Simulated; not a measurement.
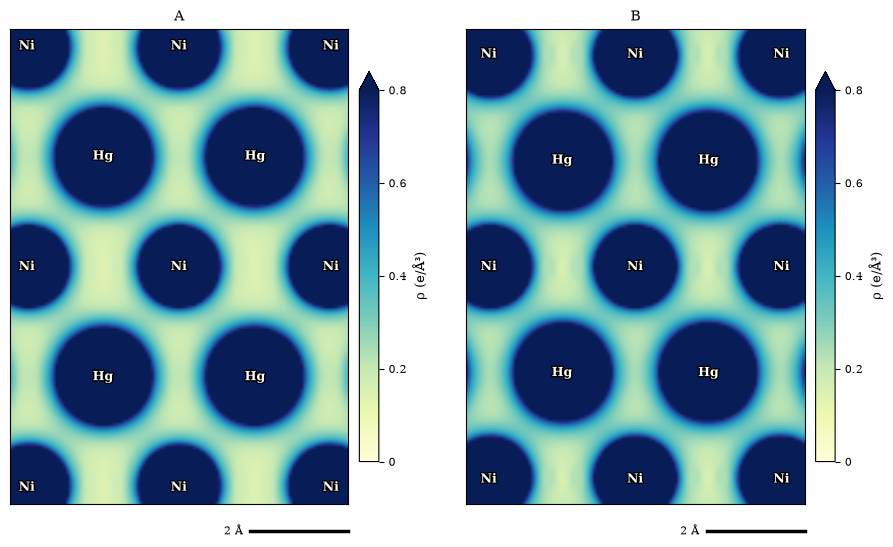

NiHg. The valence charge density (pseudo) of two cells that differ in size, on the (011) plane of each (indices in the axes of the calculation cell), at one length scale and on one colour scale; one has 14.0 and the other 15.7 Å³ an atom.

All numbers below come from DFT PBEsol, scalar-relativistic, plane waves, PAW.

The larger cell:

```
Ni Hg
1.0
     3.09992    0.00000    0.00000
     0.00000    3.09992    0.00000
     0.00000    0.00000    3.26089
Ni Hg
1 1
Direct
  0.50000 0.50000 0.50000
  0.00000 0.00000 0.00000
```

The smaller cell: a = 2.985 Å, b = 2.985 Å, c = 3.140 Å, α = 90.00°, β = 90.00°, γ = 90.00°.

Which panel shows the smaller cell, and what does the compression change?

Panel B is the smaller cell, by 11 % in volume. From the larger cell to the smaller, the shortest Hg–Hg contact goes from 3.10 to 2.98 Å, and the density at its midpoint from 0.21 to 0.24 e/Å³; Ni–Hg goes from 2.73 to 2.63 Å, and the density at its midpoint from 0.29 to 0.34 e/Å³; the pressure goes from −8 to 9 GPa.

Of two timed runs behind this (PBEsol single point; inputs of 2 atoms), the shorter needed 13 s of wall time and the longer 14 s, on one thread of Arm Neoverse V1. The hosts were shared with other jobs. The program was a development build.
